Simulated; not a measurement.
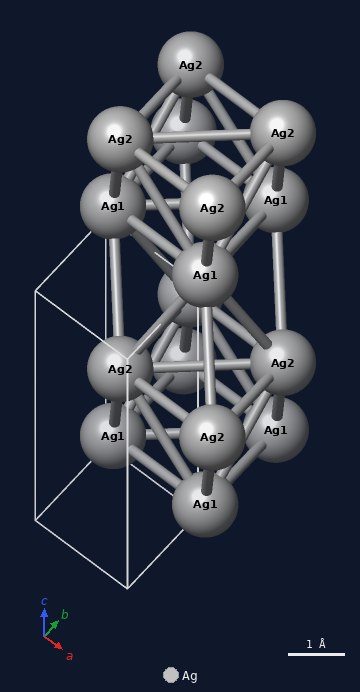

Reference structure: a symmetric starting cell of Ag. A ball-and-stick model of the cell of the calculation, repeated 2 × 2 × 2 with one cell outlined, seen from a free direction.

Theory: DFT r2SCAN, scalar-relativistic, plane waves, PAW. (plane-wave cutoff 500 eV; k-point mesh 18 × 18 × 10; occupations gaussian; smearing width 0.1 eV; no spin polarisation)

The variant: The cell is strained by +0.4 % along c and +3.4 % across it (volume +7.5 %), the atoms keeping their fractional coordinates. No relaxation follows. The starting cell wasn't computed here and needn't be at equilibrium, so the pressure needn't be due to the change alone.

Predict the response.

Answer. The pressure is −7.6 GPa (not all of it need come from the change, since the unchanged cell can be under pressure at this level too). The principal stresses (compression positive) are −6.6 GPa along c and −8.1 GPa across it. All forces vanish by symmetry. Among the bonded contacts that change: Ag–Ag 2.931 → 2.975 to 3.031 Å. The space group stays P6_3/mmc (No. 194).

The changed structure in the same view:

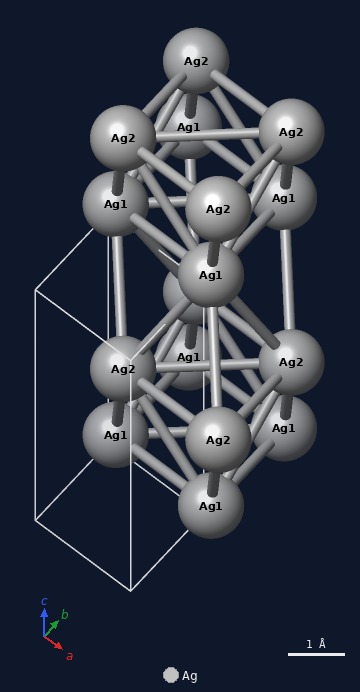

The r2SCAN single point behind this (2 atoms in its input) took 43 s (wall time) on one thread (processor not recorded). The command was `dft run input.yaml --threads 1 --pin off --max-ram 1331MiB --backend cpu --events-out ev --progress --plain --runs-dir out`. The program was a development build.
